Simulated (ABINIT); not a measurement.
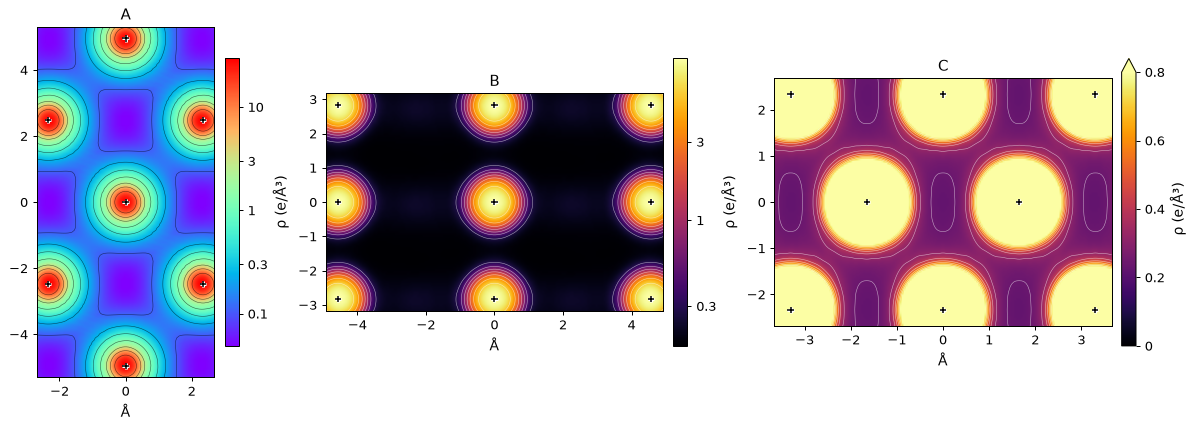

The valence charge density (pseudo) of 3 systems, each on a plane through atoms (crosses mark nuclei in the plane).

The calculation used ABINIT, Kohn-Sham DFT of a periodic cell, PBE, JTH PAW PBE v2.0.

System 1: Sn, the (11̄0) plane of the conventional cell. Space group Immm; a cell that goes back to a database of computed crystals (as listed there, or changed since), not necessarily the ambient phase.

```xyz
2
Lattice="3.4531 0.0000 0.0000 0.0000 3.5511 0.0000 0.0000 0.0000 4.6767" Properties=species:S:1:pos:R:3 pbc="T T T"
Sn    0.0000    0.0000    0.0000
Sn    1.7265    1.7755    2.3383
```

System 2: Ti, the (100) plane of the standardised cell. Space group P1; a cell that goes back to a database of computed crystals (as listed there, or changed since), not necessarily the ambient phase.

System 3: Ta, the (101) plane of the conventional cell. Space group Im-3m; computed pressure about 4 GPa in this cell.

```
Ta
1.0
     3.30256    0.00000    0.00000
     0.00000    3.30256    0.00000
     0.00000    0.00000    3.30256
Ta
2
Direct
  0.00000 0.00000 0.00000
  0.50000 0.50000 0.50000
```

Which map belongs to which system?

Panel A is system 1, Sn: the plane holds Sn. Sn–Sn (3.41 Å): ρ at the midpoint is about 0.13 e/Å³. Panel B is system 2, Ti: the plane holds Ti. Ti–Ti (2.83 Å): ρ is about 0.19 e/Å³ halfway. Panel C is system 3, Ta: the plane holds Ta. Ta–Ta (2.86 Å): the density is about 0.31 e/Å³ at the midpoint.

Timing: 3 timed runs behind this (PBE single point) took 6.7 s to 3.5 min of wall time each, on one thread of Arm Neoverse V1 or Intel Xeon Platinum 8488C (Sapphire Rapids). Launch command: `abinit run.abi > log 2>&1`. The hosts were shared, so the times are rough.
